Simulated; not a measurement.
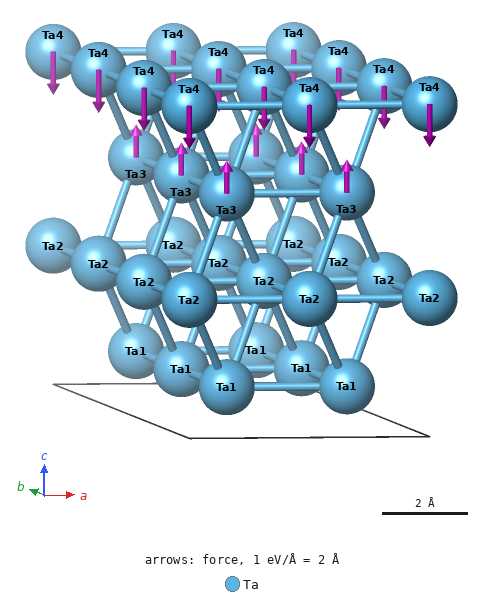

Starting geometry of a slab of composition Ta (cut from the Im-3m phase) with the computed forces as purple arrows. The picture is a ball-and-stick view of the 2 × 3 repeat of the cell, outlined in the plane, without the vacuum, seen slightly off an axis.

Case: clean slab, lower half held. The slab is the (1 1 0) face of Ta. 2 atoms are held fixed.

Method: DFT PBEsol, scalar-relativistic, plane waves, PAW.

The input:
```yaml
crystal:
  lattice:
    - [2.8410132458, 0.0, 0.0]
    - [-0.9470044153, 2.6785329754, 0.0]
    - [0.0, 0.0, 23.9590328047]
  atoms:
    - { symbol: Ta, position: [0.5, 0.5, 0.354772251] }
    - { symbol: Ta, position: [0.0, 0.0, 0.4515907503] }
    - { symbol: Ta, position: [0.5, 0.5, 0.5484092497] }
    - { symbol: Ta, position: [0.0, 0.0, 0.645227749] }
basis:
  ecutwfc: 420
kpoints:
  mp_grid: { grid: [11, 11, 1] }
hamiltonian:
  xc: pbesol
scf:
  occupations: { method: gaussian, width: 0.1 }
output:
  forces: true
  eigenvalues: true
  write_density: true
  write_potential: true
  elf: true
  volumetric_format: npy
relax:
  adjacent_minimum: "off"
  f_tol: 0.03
  max_steps: 70
  constraints: [{ sites: [0, 1] }]
efield:
  axis: 3
  dipole_correction: true
  ramp_width: 0.04
```

Run as
```bash
dft run input.yaml --threads 2 --pin off --max-ram 5120MiB --backend cpu --events-out ev --progress --plain --runs-dir out
```

Question: Is this structure relaxed? If not, where do the atoms go?

Answer: It isn't relaxed: the largest force vector, on Ta4, is 0.52 eV/Å. The final displacements follow the starting forces only in part (cosine between the two patterns 0.75). After 3 accepted moves (4 points after the start) the energy has fallen by 29.0 meV per cell of the calculation. The largest force component left free by the constraints goes from 0.52 to 0.00069 eV/Å. The line search rejected the trial step at point 1 of the run, counted from 0. Ta4 moves most: 0.11 Å along the normal (−c). The lattice vectors keep their values. Some distances before and after: Ta3–Ta4 2.841 → 2.759 Å, Ta3–Ta4 (another image) 3.281 → 3.210 Å, Ta2–Ta3 2.841 → 2.834 Å, Ta2–Ta3 (another image) 3.281 → 3.275 Å. Bond angles that change, for instance: Ta3–Ta4–Ta3 70.5° → 73.0°. Cost: 55 s on 2 threads of Arm Neoverse V2 (shared host), peak memory 0.47 GiB.
